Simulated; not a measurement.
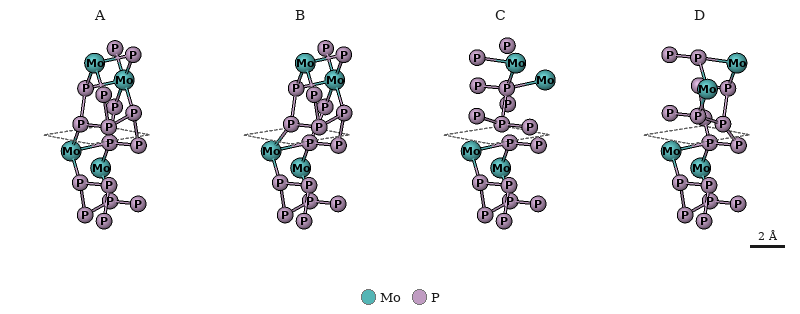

A scan of solid MoP$_{4}$ (C2/c) along one coordinate. The picture is a ball-and-stick view of the layers on both sides of the dashed plane, seen from the side, nearly along that plane.

Method: DFT PBEsol, scalar-relativistic, plane waves, PAW. Settings: plane-wave cutoff 420 eV; k-point mesh 8 × 7 × 4; occupations gaussian; smearing width 0.15 eV; no spin polarisation. Energies (free energies at the smearing named) are counted from the relaxed crystal.

### What is being scanned?

The crystal above a cut along the (0 −1 0) plane of the conventional cell (between a plane of P below and one of P above, 1.38 Å apart) is slid rigidly by fractions of an in-plane lattice vector 6.32 Å long (a generalised stacking fault). In the frames the slip is 0.00 (A), 0.10 (B), 0.20 (C), 0.40 (D). One cut stands in each cell, which starts 11.1 Å high; nothing is relaxed, and the dashed outline marks the cut. Their energies are 0 mJ/m², 826 mJ/m², 2362 mJ/m², 4811 mJ/m².

Time and hardware: 4 of the runs behind this (PBEsol single point; inputs of 20 atoms) took 35 to 81 s of wall time each, on 2 threads of Intel Xeon 6975P-C (Granite Rapids). The hosts were shared, so the times are rough. The program was a development build.
